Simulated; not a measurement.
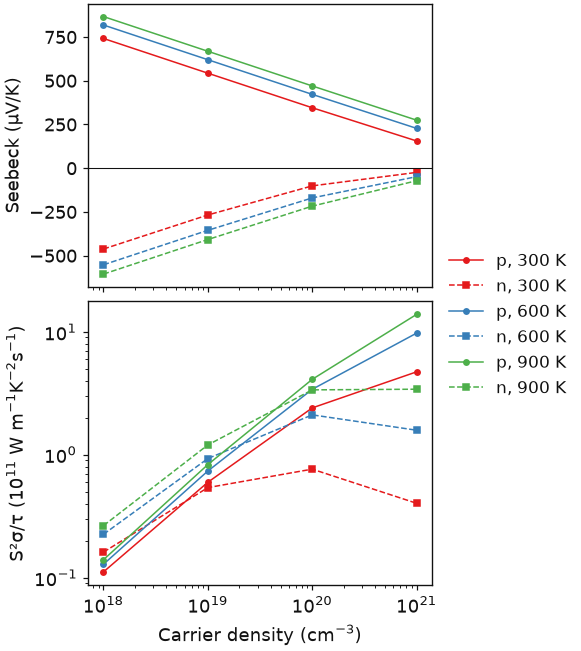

Seebeck coefficient and power factor over the relaxation time against doping (rigid bands, constant relaxation time).

System: AlN, space group F-43m, 2 atoms in the cell.

```cif
data_structure
_symmetry_space_group_name_H-M 'P 1'
_symmetry_Int_Tables_number 1
_cell_length_a 3.0955
_cell_length_b 3.0955
_cell_length_c 3.0955
_cell_angle_alpha 60.000
_cell_angle_beta 60.000
_cell_angle_gamma 60.000
_cell_volume 20.97
loop_
_atom_site_label
_atom_site_type_symbol
_atom_site_fract_x
_atom_site_fract_y
_atom_site_fract_z
_atom_site_occupancy
Al1 Al 0.00000 0.00000 0.00000 1
N1 N 0.75000 0.75000 0.75000 1
```

DFT PBEsol, scalar-relativistic, plane waves, PAW, no spin polarisation, 10×10×10 k mesh, Gaussian smearing of 0.02 eV.

**What are the Seebeck coefficients at 300 K and 10¹⁹ cm⁻³, and what do they say about the bands?**

At 300 K and 10¹⁹ cm⁻³ the Seebeck coefficient is 543 μV/K for holes and −268 μV/K for electrons; the larger size for holes shows the larger density-of-states mass of the valence band.

**How does the Seebeck coefficient move with doping and temperature?**

At 300 K it goes from 741 to 155 μV/K for holes and from −463 to −25 μV/K for electrons between 10¹⁸ cm⁻³ and 10²¹ cm⁻³, so its size falls as carriers are added. At 10¹⁹ cm⁻³ the hole value goes from 543 to 668 μV/K on heating to 900 K.

The bands are interpolated from a finite k mesh, so the values are approximate.

The run behind this (2 atoms in its input, 2 SCF iterations) needed 34 s of wall time on one thread of AMD EPYC 9R45 (Zen 5), with a peak memory of 0.8 GiB. The command was `dft run input.yaml --threads 1 --pin off --max-ram 3072MiB --backend cpu --events-out ev --progress --plain --runs-dir out`. The host was shared, and the program was a development build.
